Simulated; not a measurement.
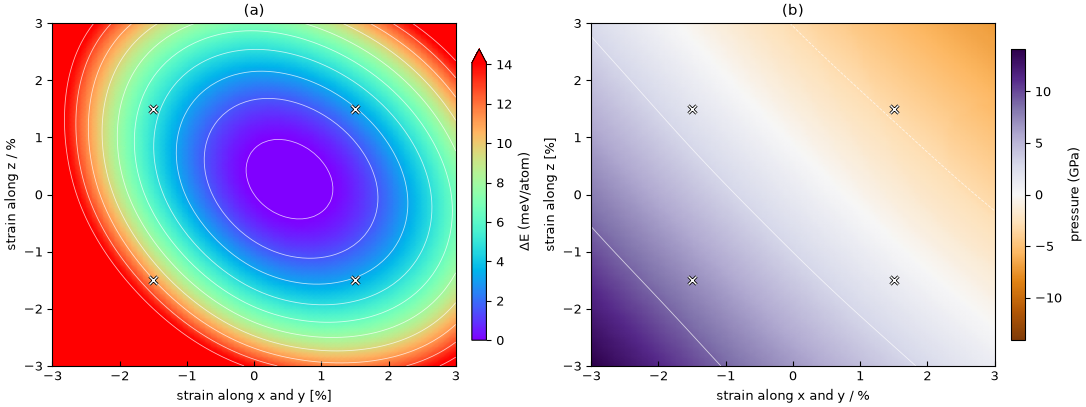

CdH2O2 (P-3m1, No. 164; 5 atoms in the cell). The cell is strained homogeneously, by one strain along x and y and another along z, with fractional coordinates fixed (x along [1 0 0], z along [0 0 1] of the conventional cell). Coordinates scanned: (1) strain along x and y; (2) strain along z. The grid has 5 × 5 points. At 4 points there is no value. Points are written as (first, second). Energies: meV/atom, counted from the lowest grid point. The reference cell is the one listed in the database, not relaxed at this level. Method: DFT PBE+D3(BJ), scalar-relativistic, plane waves, PAW. Settings: cutoff 420 eV, k-mesh 9×9×6 in the order of the run's cell vectors, gaussian smearing 0.05 eV, no spin polarisation.

Panel (a) is the energy and panel (b) the computed pressure on the same grid.

Drawn: a smooth colour map with a few white contour lines, crosses at grid points without a value, one colour for all values above the top of the scale. Between grid points the surface is interpolated.

> How does the pressure vary over the map, and what is it at the lowest grid point?

It runs from −7.1 GPa at (3.0 %, 3.0 %) to 14.1 GPa at (−3.0 %, −3.0 %). At the lowest grid point, (0.0 %, 0.0 %), it is 1.3 GPa.
